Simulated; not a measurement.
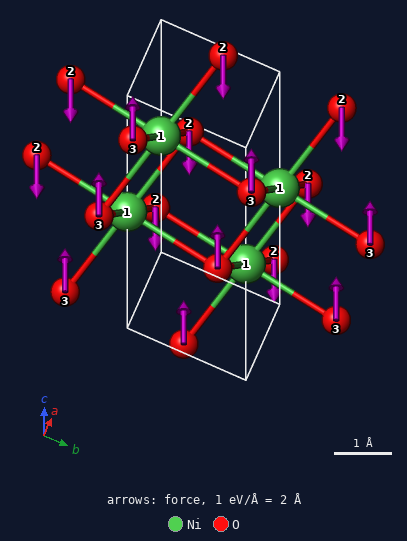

Starting geometry of a crystal of NiO2 (set up in P-3m1) with the computed forces as purple arrows. The picture is a ball-and-stick view of the cell of the calculation, seen from a free direction.

Case: volume × 1.10, shape and atoms relaxed.

Method: DFT PBE+D3(BJ), scalar-relativistic, plane waves, PAW. Set-up: plane-wave cutoff 420 eV; k-point mesh 12 × 12 × 6; occupations gaussian; smearing width 0.02 eV; no spin polarisation; cell relaxed at fixed volume; force threshold 0.01 eV/Å; at most 30 steps.

**Is this structure relaxed? If not, where do the atoms go?**

It isn't relaxed: the largest force vector, on O atoms, is 0.45 eV/Å. The atoms end up moving mostly along the starting forces (cosine between the two patterns 1.00). The energy falls by 22.5 meV per cell of the calculation in 4 accepted moves (6 points after the start). The largest force component goes from 0.45 to 0.00056 eV/Å. Pressure: −7.27 GPa at the start and −1.58 GPa at the end. The SCF was repeated twice at an unchanged geometry on a basis and grid sized afresh for the cell, which shifted the energy by 1.0 meV per cell of the calculation at most. The largest moves relative to the cell, 0.034 Å, are those of O2 and O3. O3 goes along +c. Ni stays in place. The drawn cell changes at constant volume: a = b 2.854 → 2.821 Å (−1.2 %), c 4.738 → 4.851 Å (+2.4 %). Near-neighbour distances that change, for instance: Ni1–O2 1.904 → 1.881 Å. The space group stays P-3m1 (No. 164). Cost: 13 s on 1 thread of Intel(R) Xeon(R) 6975P-C (Granite Rapids), with other jobs on the host, peak memory 0.39 GiB.
